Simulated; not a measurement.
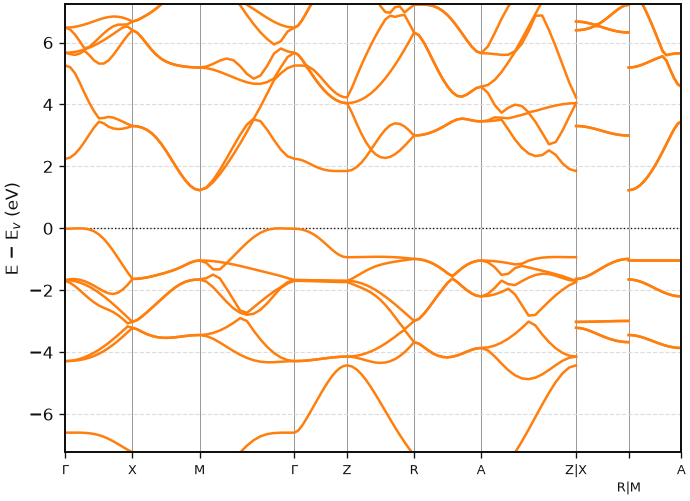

Band structure. Energies are counted from the top of the valence band.

### Which system does the plot belong to?
A. GaN, space group F-43m, 2 atoms in the cell; PBE
B. PbO, space group P4/nmm, 4 atoms in the cell; PBEsol
C. ZrS, space group Fm-3m, 2 atoms in the cell; r2SCAN

B. The material is gapped. The gap along this path is 1.23 eV and indirect, from the valence-band top between Γ and X to the conduction-band bottom at M; the smallest direct gap is 2.21 eV, between Γ and Z. The top valence band spans 1.6 eV and the lowest conduction band 2.3 eV. The direct gaps are 4.94 eV at X, 3.99 eV at R and 4.49 eV at A. A primitive tetragonal lattice: the path Γ–X–M–Γ–Z–R–A–Z|X–R|M–A runs through the special points of its Brillouin zone.

Level of theory: DFT PBEsol, scalar-relativistic, plane waves, PAW, no spin polarisation, 8×8×6 k mesh, 420 eV cutoff.

Spin-orbit coupling is left out, which matters for Pb.

Timing: 3 timed runs behind this (inputs of 2 to 4 atoms) took 20 to 85 s of wall time each, on one thread of Arm Neoverse V2 or Intel Xeon Platinum 8259CL (Skylake/Cascade Lake). The hosts were shared, so the times are rough. The program was a development build.
